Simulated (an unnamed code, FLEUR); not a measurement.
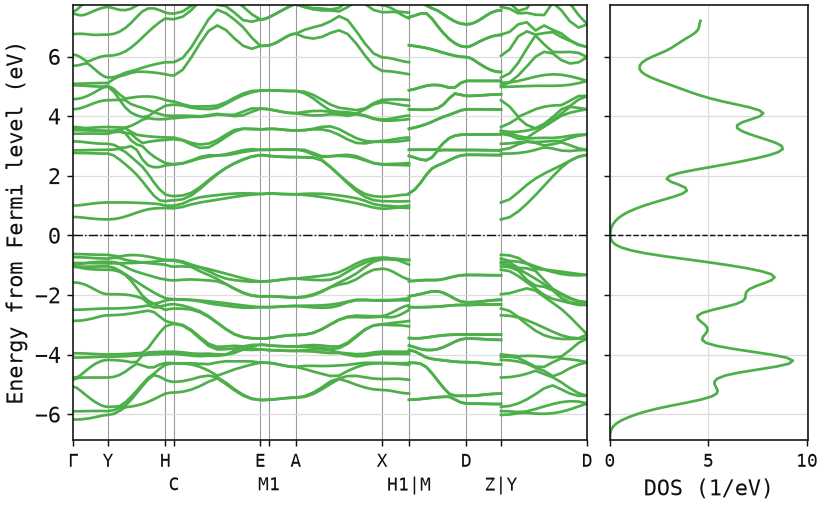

Band structure and density of states. Energies are counted from the Fermi level. The DOS curve is built from the levels of the k mesh with Gaussians 0.55 eV wide, which also blur the band edges; ripples of that width can come from the mesh.

Q: Which system does the plot belong to?
A. ZrS3, space group P2_1/m, 8 atoms in the cell (a = 5.18 Å, b = 3.65 Å, c = 9.20 Å, α = 90.00°, β = 97.42°, γ = 90.00°); PBE
B. CsCl-type NaCl, space group Pm-3m (No. 221), 2 atoms in the cell (cubic a = 3.502 Å); BLYP
C. fcc Cu, space group Fm-3m (No. 225), 1 atom in the primitive cell (cubic a = 3.615 Å); PBEsol

A: A. A semiconductor. The gap along this path is 1.16 eV, from the valence-band top at Γ to the conduction-band bottom at Y; the smallest direct gap, at Y, is only slightly larger at 1.19 eV. At Γ the lowest conduction band lies only 0.08 eV higher. At Y the top valence band lies only 0.03 eV lower. The top valence level at Γ is a single band, not degenerate (spin aside). The next level lies only 0.10 eV lower. The top valence band spans 0.9 eV and the lowest conduction band 2.2 eV.

unnamed code; PBE, unnamed-code NC with PseudoDojo standard (PBE files), no spin polarisation, no spin-orbit coupling, 5×7×3 k mesh, 898 eV cutoff, Fermi-Dirac smearing of 0.05 eV.

LDA, GGA and most meta-GGA functionals understate gaps. The cell comes from a database of computed structures, and whether it is the stable form of this composition wasn't checked. In reduced coordinates of the cell that was run, Y is (0, 0, 0.5), H is (−0.472, 0, 0.608), C is (−0.5, 0, 0.5), E is (−0.5, 0.5, 0.5), M1 is (−0.528, 0.5, 0.392), A is (−0.5, 0.5, 0), X is (−0.5, 0, 0), H1 is (−0.528, 0, 0.392), M is (−0.472, 0.5, 0.608), D is (0, 0.5, 0.5) and Z is (0, 0.5, 0).

Wall-clock times: BLYP band structure in the unnamed code (2 atoms), 3.5 s on one thread of Arm Neoverse V2; PBE band structure in the unnamed code (8 atoms), 64 s on 4 threads of Arm Neoverse N1. The hosts were shared, so the times are rough. The unnamed code was a development build.
